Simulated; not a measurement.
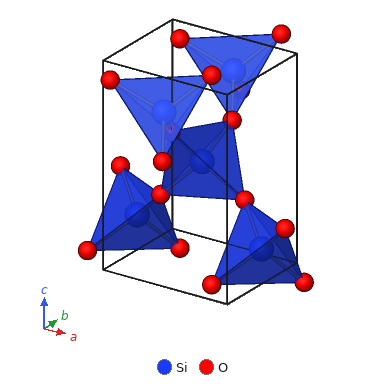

Polyhedral drawing of the structure, looking slightly off an axis. The wireframe shows the conventional unit cell. Some atoms of the next cells are drawn as well.

Give a description of the structure.

Its composition is SiO2. The structure has P3_121 (No. 152) symmetry and a primitive hexagonal lattice. Atoms per cell: 9 (3 Si, 6 O). The polyhedra are SiO4 tetrahedra; they share corners. Each Si is bonded to four O in a tetrahedral arrangement. The O atoms are each bonded to two Si in a bent arrangement. The bonds build a three-dimensional framework.

The model was built from a structure listed in the Materials Project. The atoms were relaxed in a fixed cell with the program, DFT PBE, scalar-relativistic, plane waves, PAW.

The PBE relaxation behind this (9 atoms in its input) took 32 s on 2 threads of Arm Neoverse V2, with a peak memory of 0.38 GiB. The host was shared with other jobs. The program was a development build.
